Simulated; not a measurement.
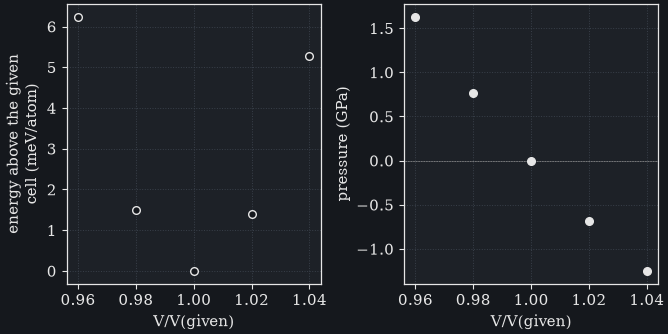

The picture above shows the energy above the given cell and pressure against V/V(given) for TlSbTe₂, space group R-3m (No. 166).

Structure:
```yaml
crystal:
  lattice:
    - [2.19564, 1.26765, 7.71657]
    - [-2.19564, 1.26765, 7.71657]
    - [0.00000, -2.53530, 7.71657]
  atoms:
    - { symbol: Tl, position: [0.00000, 0.00000, 0.00000] }
    - { symbol: Sb, position: [0.50000, 0.50000, 0.50000] }
    - { symbol: Te, position: [0.24089, 0.24089, 0.24089] }
    - { symbol: Te, position: [0.75911, 0.75911, 0.75911] }
```

Calculation: plane-wave density functional theory, PAW datasets, Gaussian smearing 0.05 eV: equation of state, the given zero-pressure cell scaled in volume with shape and atoms relaxed (as far as symmetry leaves them free). Level: revPBE with D3(BJ), no spin polarisation. The state reached is without moments.

- exact exchange fraction: 0
- fraction rule: fixed
- exchange screening: 0 1/Å
- wave cutoff: 420 eV
- k mesh: 6×6×6

V(given) is 32.22 Å³/atom.

Where is the energy above the given cell lowest, and are there other minima?

The lowest computed point is at V/V(given) 1.00 (0.00 meV/atom), and no other minimum shows.

Read off the course of the pressure.

It falls from 1.63 GPa at V/V(given) 0.96 to −1.25 GPa at 1.04, and changes sign near 1.00.

Note: a gap on the mesh alone may be smaller or close between its points; no spin-orbit coupling, which matters for these elements.

The computed values:

```json
{"V/V(given)": "0.96", "energy above the given cell (meV/atom)": "6.24", "pressure (GPa)": "1.63"}
{"V/V(given)": "0.98", "energy above the given cell (meV/atom)": "1.49", "pressure (GPa)": "0.77"}
{"V/V(given)": "1.00", "energy above the given cell (meV/atom)": "0.00", "pressure (GPa)": "0.00"}
{"V/V(given)": "1.02", "energy above the given cell (meV/atom)": "1.39", "pressure (GPa)": "-0.68"}
{"V/V(given)": "1.04", "energy above the given cell (meV/atom)": "5.27", "pressure (GPa)": "-1.25"}
```

Timing: 5 of the runs behind this (inputs of 4 atoms) needed 10 to 11 s of wall time each (median 11 s), on 4 threads of Arm Neoverse V1. Launch command: `dft run input.yaml --threads 4 --pin off --max-ram 8192MiB --backend cpu --events-out ev --progress --plain --runs-dir out`. The hosts were shared, so the times are rough. The program was a development build.
